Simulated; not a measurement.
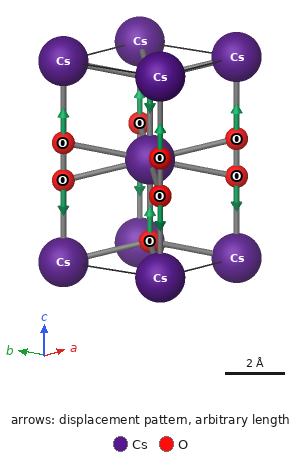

One vibrational mode of a crystal of CsO₂ at the zone centre. Displacements are drawn as green arrows; their common scale and sign are arbitrary. A ball-and-stick model of the conventional cell (2 times the calculation's cell), seen from a free direction. Lengths and directions refer to the drawn axes.

The calculation used an electronic-structure code, DFT LDA, scalar-relativistic, plane waves, PAW.

Input
```yaml
crystal:
  lattice:
    - [-2.1029186443, 2.1029186443, 3.5007291732]
    - [2.1029186443, -2.1029186443, 3.5007291732]
    - [2.1029186443, 2.1029186443, -3.5007291732]
  atoms:
    - { symbol: Cs, position: [0.0, 0.0, 0.0] }
    - { symbol: O, position: [0.4062772152, 0.4062772152, 0.0], spin: 0.34 }
    - { symbol: O, position: [0.5937227848, 0.5937227848, 0.0], spin: 0.34 }
basis:
  ecutwfc: 420
kpoints:
  mp_grid: { grid: [14, 14, 14] }
hamiltonian:
  xc: lda
scf:
  occupations: { method: gaussian, width: 0.2 }
output:
  eigenvalues: true
  populations: true
magnetization:
  spin_polarized: true
phonons:
  method: dfpt
  eigenvectors: true
```

Launched with:
```bash
dft run input.yaml --threads 1 --pin off --max-ram 3072MiB --backend cpu --events-out ev --progress --plain --runs-dir out
```

The frequencies depend somewhat on the k-mesh and the smearing.

Describe the mode and give its frequency.

This is the A₁g mode at 1217 cm⁻¹, the highest optical level, Raman-active by symmetry. The Cs atoms stay at rest; all motion is along c; atoms of one kind move against one another, with no net shift of their sublattice; it stretches short O–O bonds (1.31 Å).

A run of the LDA phonon calculation behind this took 3.8 min (wall time) on one thread of Intel Xeon Platinum 8488C (Sapphire Rapids), with a peak memory of 2.1 GiB. The host was shared, and the program was a development build.
